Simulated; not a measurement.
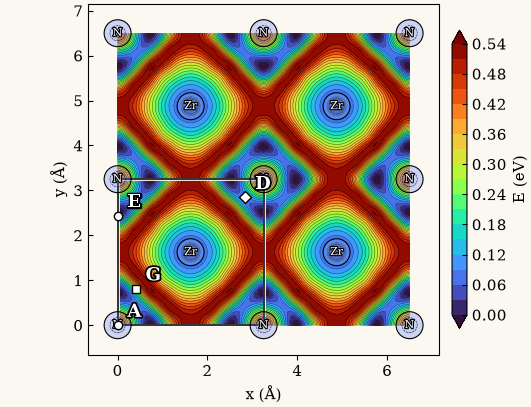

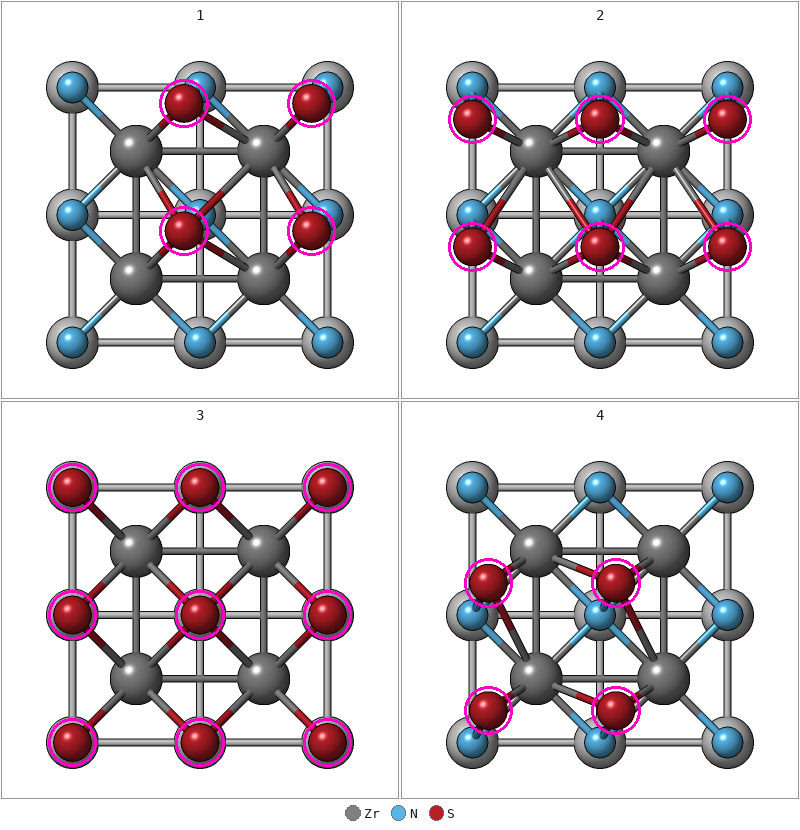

S on a ZrN(100) slab cut from the Fm-3m phase, its upper half relaxed before the scan (6 atoms of substrate and one adsorbate in a 1 × 1 cell). 
- S is moved over the surface cell; relaxed at each place: the height of the adsorbate's atoms; substrate rigid; the origin of the map has the adsorbate above N6.
- Places are given modulo a cell vector. The map is drawn in real space over the plane of the surface.
- Grid: 8 × 8 points; 15 points were computed and 49 follow by symmetry.
- Energies are in eV, from the lowest grid point.
- With one adsorbate in each 1 × 1 cell, its nearest image is 3.2 Å away, so neighbouring adsorbates interact.
- The calculation used DFT PBE, scalar-relativistic, plane waves, PAW. Settings: cutoff 420 eV, k-mesh 8×8×1, gaussian smearing 0.1 eV, no spin polarisation.

In the figure: filled contours, labelled circles for the atoms of the top layer and small ones for the second layer, the outline of one cell of the 2 × 2 shown, one colour for all values above the top of the scale, lettered points. Between grid points the surface is interpolated. The numbered pictures are the structures at these points, in random order. Rings mark the moved atoms.

### Which structure belongs to which point?

A is structure 3: the top site over a surface N atom, (0/8, 0/8) of the cell vectors, 0.443 eV; D is structure 1: (7/8, 7/8) of the cell vectors [nearest 1 N at 1.76 Å], 0.079 eV; E is structure 2: (0/8, 6/8) of the cell vectors [nearest 1 N at 1.82 Å], 0.000 eV; G is structure 4: (1/8, 2/8) of the cell vectors [nearest 1 N at 1.93 Å], 0.259 eV.

PAW datasets: the set soft_1.

The run behind this (7 atoms in its input) needed 8.7 min of wall time on 2 threads of AMD EPYC 7R43 (Zen 3). Command: `dft run input.yaml --threads 2 --pin off --max-ram 6144MiB --backend cpu --events-out ev --progress --plain --runs-dir out`. The host was shared, so the time is rough. The program was a development build.
